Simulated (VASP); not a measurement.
## Ta$_{2}$Se: 7 runs along one coordinate

System: Ta$_{2}$Se (P4/nmm, 6 atoms in the cell).
Method: Kohn-Sham DFT of a periodic cell, PBEsol, VASP PAW PBE potentials, recommended, no spin polarisation (VASP 6.6.1).

The 7 runs differ only in the geometry, by an even scaling of the cell at fixed fractional positions. The structure derives from an entry of the Crystallography Open Database.

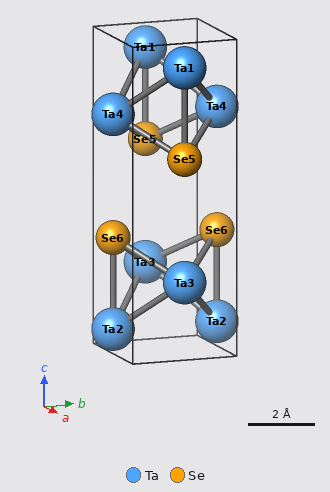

Figure 1. The structure of run 4 (ball-and-stick view of the cell of the calculation, seen slightly off an axis; atoms are numbered from 1 in the order of the input). An atom can appear more than once, as a periodic image.

**INCAR of run 4**
```
PREC = Accurate ; ENCUT = 520
EDIFF = 1E-7 ; ISMEAR = -1
SIGMA = 0.05 ; LREAL = F
LASPH = T ; NELM = 100
ALGO = Normal ; ISIF = 2
LWAVE = F ; LCHARG = F
GGA = PS ; NBANDS = 37
KPAR = 2
```

**KPOINTS of run 4**
```
regular mesh
0
Gamma
  8 8 3
```

**POSCAR of run 4**
```
Ta2Se
1.0
    3.3750000000      0.0000000000      0.0000000000
    0.0000000000      3.3750000000      0.0000000000
    0.0000000000      0.0000000000      9.8320000000
Ta Se
4 2
Direct
    0.0000000000      0.5000000000      0.9224000000
    0.5000000000      0.0000000000      0.0776000000
    0.0000000000      0.5000000000      0.2447000000
    0.5000000000      0.0000000000      0.7553000000
    0.0000000000      0.5000000000      0.6335000000
    0.5000000000      0.0000000000      0.3665000000
```

Command:
```bash
cat potpaw_PBE.64/Ta_pv/POTCAR potpaw_PBE.64/Se/POTCAR > POTCAR
mpirun -np 2 vasp_std > vasp.out
```

Run 3 differs from it as follows:
```diff
-    3.3750000000      0.0000000000      0.0000000000
-    0.0000000000      3.3750000000      0.0000000000
-    0.0000000000      0.0000000000      9.8320000000
+    3.3523483108      0.0000000000      0.0000000000
+    0.0000000000      3.3523483108      0.0000000000
+    0.0000000000      0.0000000000      9.7660114345
```

**Results, with one run withheld**

```csv
run,volume per atom (Å³),"free energy per atom, from the lowest run given (meV)",pressure (GPa)
1,17.546,21.39,9.28
2,17.919,4.88,4.89
3,18.292,?,?
4,18.665,0.00,−2.60
5,19.039,9.78,−5.80
6,19.412,26.61,−8.67
7,19.785,49.80,−11.25
```

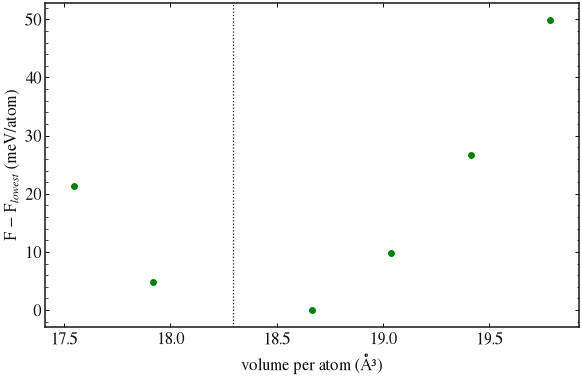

Figure 2. Free energy per atom of the runs given; the dotted line marks run 3.

Fit the runs given and predict run 3.

A cubic polynomial in V^(−2/3) (the Birch–Murnaghan form), fitted to the 6 runs given, misses them by at most 0.01 meV per atom. With x = V^(−2/3) − 0.14194 Å⁻², it reads F = 0.58735 − 3552 x + 1.1202e+06 x² + 8.6017e+05 x³ (meV per atom). At run 3 it gives −1.92 meV per atom, and the run itself gives −1.93. The slope of the fit gives a pressure −dF/dV of 0.99 GPa there, and the run prints 0.94 GPa. The fit has its minimum at 18.392 Å³ per atom, where V d²F/dV² gives 179 GPa. Cell shape and fractional positions are held, so this is the stiffness under even scaling; the relaxed bulk modulus wasn't computed and can be far lower in a crystal of layers, chains or molecules like this one.

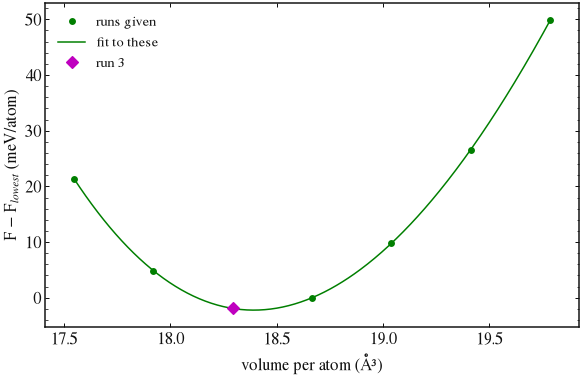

Figure 3. The fit and the withheld run.

**OSZICAR and lines of OUTCAR (run 3)**
```
N       E                     dE             d eps       ncg     rms          rms(c)
DAV:   1     0.514629187988E+03    0.51463E+03   -0.30284E+04  2220   0.151E+03
DAV:   2    -0.382680344827E+02   -0.55290E+03   -0.53986E+03  2527   0.430E+02
DAV:   3    -0.643398806543E+02   -0.26072E+02   -0.25511E+02  2786   0.823E+01
DAV:   4    -0.649050089720E+02   -0.56513E+00   -0.55989E+00  2880   0.115E+01
DAV:   5    -0.649152968908E+02   -0.10288E-01   -0.10275E-01  2785   0.139E+00    0.306E+01
DAV:   6    -0.620488809932E+02    0.28664E+01   -0.21462E+01  3004   0.286E+01    0.149E+01
DAV:   7    -0.617005708988E+02    0.34831E+00   -0.15202E+01  2952   0.154E+01    0.858E+00
DAV:   8    -0.607848339175E+02    0.91574E+00   -0.42684E+00  2816   0.125E+01    0.102E+00
DAV:   9    -0.608020820110E+02   -0.17248E-01   -0.26254E-01  2692   0.273E+00    0.569E-01
DAV:  10    -0.608010594093E+02    0.10226E-02   -0.11203E-02  2869   0.547E-01    0.205E-01
DAV:  11    -0.608007218158E+02    0.33759E-03   -0.12668E-03  2897   0.189E-01    0.734E-02
DAV:  12    -0.608007129517E+02    0.88640E-05   -0.13514E-04  2691   0.692E-02    0.170E-02
DAV:  13    -0.608007116206E+02    0.13312E-05   -0.12965E-05  2798   0.210E-02    0.548E-03
DAV:  14    -0.608007110155E+02    0.60503E-06   -0.18462E-06  2834   0.742E-03    0.197E-03
DAV:  15    -0.608007110980E+02   -0.82508E-07   -0.14055E-07  1779   0.253E-03
   1 F= -.60800711E+02 E0= -.60787624E+02  d E =-.261740E-01
[... from OUTCAR:]
  free energy    TOTEN  =       -60.80071110 eV
  energy without entropy =      -60.77453711  energy(sigma->0) =      -60.78762410
 E-fermi :   6.4901     XC(G=0): -12.0279     alpha+bet :-12.6427
  free  energy   TOTEN  =       -60.8007110980 eV
  energy  without entropy=      -60.7745371072  energy(sigma->0) =      -60.78762410
```

Notes: Spin–orbit coupling is left out, which matters for Ta.

Wall-clock times with 6 atoms in the input: PBEsol equation of state (6 runs), 28 to 34 s each; PBEsol single point, 33 s. They ran on 2 MPI ranks of Intel Xeon 6975P-C (Granite Rapids). The times give a sense of scale, and aren't a controlled comparison. The hosts were shared with other jobs, which can slow a run.
